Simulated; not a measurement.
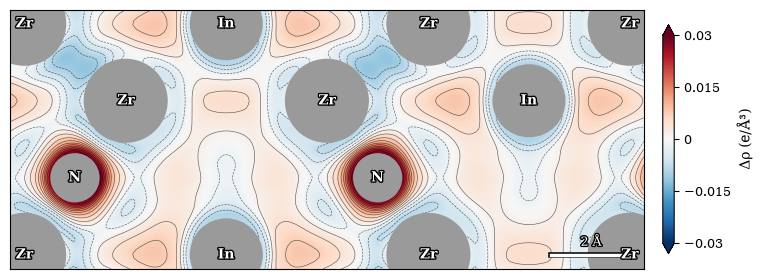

Zr$_{2}$InN: difference of two self-consistent densities at the same geometry, ρ(r2SCAN) − ρ(PBEsol), on the (110) plane of the conventional cell. Grey discs cover the cores, where the PAW densities can't be compared. Cores are masked to 1.0 Å (Zr), 0.9 Å (In) and 0.6 Å (N).

Space group P6_3/mmc. The cell comes from a database of computed structures, not from a measurement.

Both runs: unnamed code, scalar-relativistic, plane waves and PAW, same cutoff, k-points and PAW files (made with PBE).

Question: How does the change of level move the electrons?

Answer: Against PBEsol, and outside the masked cores, the largest gain lies at the edge of the masked core of N, and the largest loss, 0.012 e/Å³, lies 1.3 Å from a zirconium nucleus and 1.6 Å from a nitrogen one.
- Bader charges are Zr +1.35, In −0.81 and N −1.88 e with PBEsol and Zr +1.47, In −0.96 and N −1.98 e with r2SCAN.
- At this volume the pressure is −4 GPa with PBEsol and 0 GPa with r2SCAN.

Run times: 26 s (r2SCAN) and 22 s (base cell), on 2 threads of Arm Neoverse V2 (shared host).
